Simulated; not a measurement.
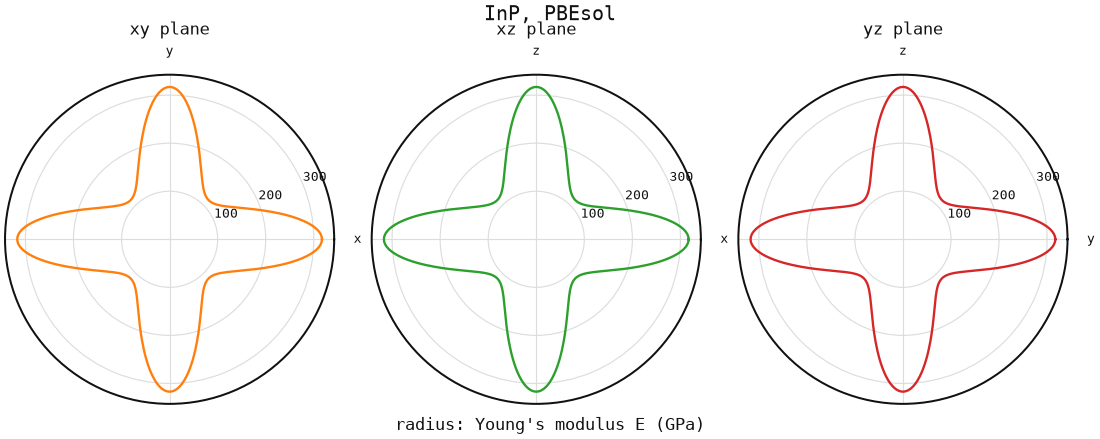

Plotted: Young's modulus as a function of direction in the xy, xz and yz planes for InP, space group Fm-3m (No. 225).

Starting cell:
```
CELL_PARAMETERS angstrom
0.00000 2.57727 2.57727
2.57727 0.00000 2.57727
2.57727 2.57727 0.00000
ATOMIC_POSITIONS crystal
In 0.00000 0.00000 0.00000
P 0.50000 0.50000 0.50000
```

Computed with an electronic-structure code: elastic stress-strain coefficients at zero temperature from small strains of the given cell, Voigt order xx yy zz yz xz xy, Cartesian axes of the cell vectors; plane waves with PAW datasets, Γ-centred k mesh. Level: PBEsol, no spin polarisation.

| setting | value |
| --- | --- |
| wave cutoff | 420 eV |
| k mesh | 14×14×14 |
| occupations | Fermi–Dirac |
| smearing width | 0.15 eV |
| ions | relaxed |
| strain amplitude | 0.005 |

This calculation gives: bulk modulus 177.7 GPa, shear modulus 60.4 GPa, least Young's modulus over all directions 94.8 GPa and largest 317.1 GPa.

Now the cell is expanded by 7.4 % in volume, to 18.38 Å³/atom. Predict the effect.

The bulk modulus falls from 177.7 to 133.0 GPa (−25 %), the shear modulus falls from 60.4 to 52.3 GPa (−13 %), the least Young's modulus over all directions falls from 94.8 to 91.2 GPa (−3.8 %) and the largest falls from 317.1 to 239.1 GPa (−25 %). The shift of the bulk modulus amounts to a pressure derivative K′ = −d ln K/d ln V of 4.07.

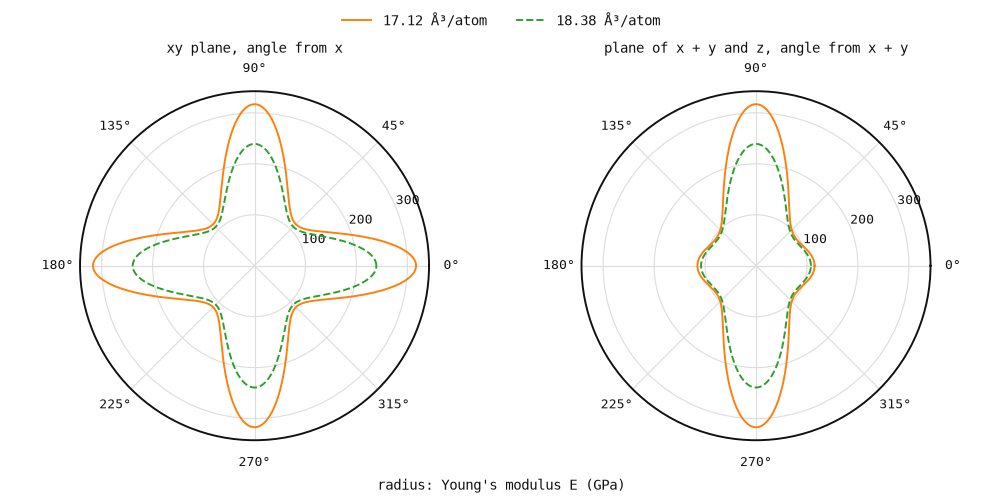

The two results together.

For both, limits of the calculation: metal sensitive to the k mesh.

Timing: of two timed runs behind this (PBEsol elastic-constant; inputs of 2 atoms), the shorter took 60 s of wall time and the longer 67 s, on one thread of Intel Xeon Platinum 8488C (Sapphire Rapids). Launch command: `dft run input.yaml --threads 1 --pin off --max-ram 3072MiB --backend cpu --events-out ev --progress --plain --runs-dir out`. The hosts were shared, and the program was a development build.
